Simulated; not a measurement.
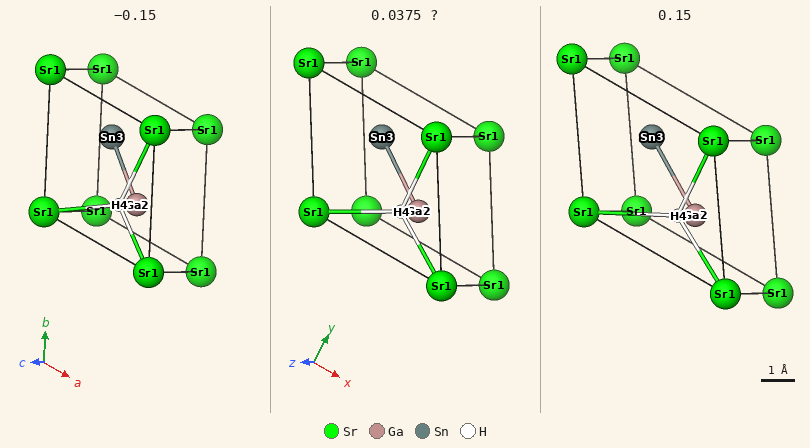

A crystal of SrGaSnH (P3m1): the cell is strained along x alone, with the atoms kept at their fractional coordinates. x, y and z are the Cartesian axes of the input. A ball-and-stick model of the cell of the calculation, seen along the c axis, with a slight tilt.

The calculation used DFT LDA, scalar-relativistic, plane waves, PAW. (plane-wave cutoff 420 eV; k-point mesh 12 × 12 × 8; occupations gaussian; smearing width 0.03 eV; no spin polarisation). Energies (free energies at the smearing named) are counted from the cell as listed in its source, which wasn't relaxed.

```csv
strain,energy change (meV/atom)
−0.1500,139.1
−0.0750,2.6
0.0000,0.0
0.0375,?
0.1125,125.2
0.1500,182.1
```

Fill in the missing row.

A straight line between the two neighbours gives 41.7 meV/atom. A cubic through the four nearest rows (−0.0750, 0.0000, 0.1125, 0.1500) gives, with Lagrange weights, (−0.1000)(2.6) + (0.7500)(0.0) + (0.6000)(125.2) + (−0.2500)(182.1) = 29.3 meV/atom. The calculation gives 30.2 meV/atom, so the cubic is 0.9 meV/atom too low and the straight line 11.5 meV/atom too high, as the curve bends upwards here.

The whole profile:

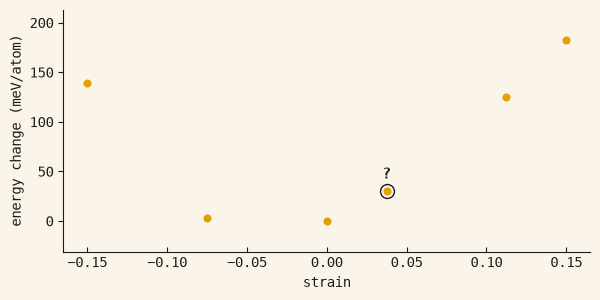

Time and hardware: 6 of the runs behind this (LDA single point; inputs of 4 atoms) took 43 to 92 s of wall time each (median 78 s), on one thread of Arm Neoverse V1. Launch command: `dft run input.yaml --threads 1 --pin off --max-ram 2560MiB --backend cpu --events-out ev --progress --plain --runs-dir out`. The hosts were shared, so the times are rough. The program was a development build.
